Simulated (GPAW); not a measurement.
The GPAW input:

```python
from ase import Atoms
from ase.dft.bandgap import bandgap
from ase.io import write
from ase.units import GPa
from gpaw import GPAW, PW

atoms = Atoms(['Te', 'Mg'],
              cell=[[0.0, 3.2319988239, 3.2319988239],
                    [3.2319988239, 0.0, 3.2319988239],
                    [3.2319988239, 3.2319988239, 0.0]],
              scaled_positions=[[0.25, 0.25, 0.25],
                                [0.0, 0.0, 0.0]],
              pbc=True)

calc = GPAW(mode=PW(800),
            xc='MGGA_X_R2SCAN+MGGA_C_R2SCAN',
            kpts={'size': (7, 7, 7), 'gamma': True},
            occupations={'name': 'fermi-dirac', 'width': 0.05},
            nbands=16,
            convergence={'density': 1e-05, 'energy': 1e-05},
            maxiter=150,
            txt='gpaw.txt')
atoms.calc = calc
energy = atoms.get_potential_energy()
forces = atoms.get_forces()
stress = atoms.get_stress()
calc.write('gs.gpw')
write('result.traj', atoms)
print(f'Energy: {energy:.6f} eV')
print('Forces (eV/A):')
print(forces.round(4))
print('Stress (GPa):', (stress / GPa).round(3))
print('Fermi level:', round(calc.get_fermi_level(), 4), 'eV')
print(f'Gap: {bandgap(calc)[0]:.4f} eV, direct: {bandgap(calc, direct=True)[0]:.4f} eV')

path = atoms.cell.bandpath('GXWKGLUWLK,UX', npoints=100, eps=1e-4)
bs_calc = calc.fixed_density(kpts=path, symmetry='off', nbands=29,
                             convergence={'bands': 'CBM+6.0', 'eigenstates': 1e-6}, txt='bands.txt')
bs = bs_calc.band_structure()
bs.write('bs.json')
print(f'Gap on the path: {bandgap(bs_calc)[0]:.4f} eV')
```

System: zincblende MgTe, space group F-43m, 2 atoms in the primitive cell.

Level of theory: r2SCAN, GPAW PAW data sets (gpaw-data 1.2.1), no spin polarisation, no spin-orbit coupling, 7×7×7 k mesh, 800 eV cutoff; code GPAW 26.7.0.

What does the calculation give for the electronic structure? The path is Γ–X–W–K–Γ–L–U–W–L–K|U–X.

The bands leave a gap. The gap along this path is 3.12 eV and direct: both edges lie at Γ. Three bands meet at the valence-band top at Γ: it is triply degenerate (spin aside). The top valence band spans 1.5 eV and the lowest conduction band 1.9 eV. The direct gaps are 4.86 eV at U, 6.41 eV at W and 3.12 eV at Γ.

The PAW data sets were made with another functional. Spin-orbit coupling is left out, which matters for Te. LDA, GGA and most meta-GGA functionals understate gaps. The usual form of MgTe is wurtzite or NiAs-type.

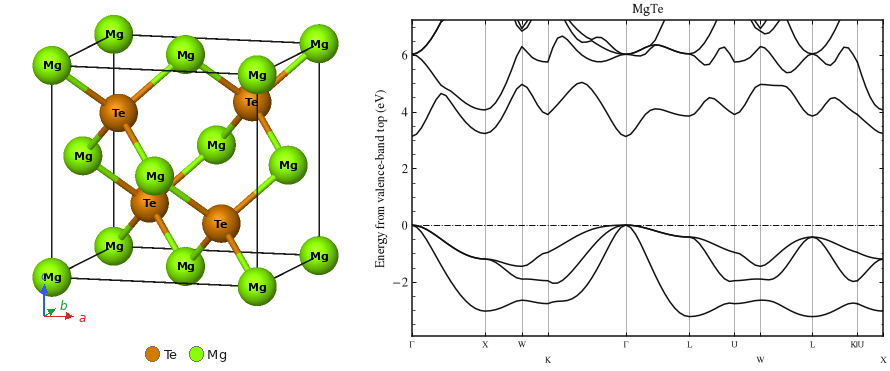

Band structure, beside the structure. Energies are counted from the top of the valence band.

The r2SCAN band structure behind this (2 atoms in its input) took 2 min of wall time on one thread of AMD EPYC 9R45 (Zen 5). The host was shared with other jobs.
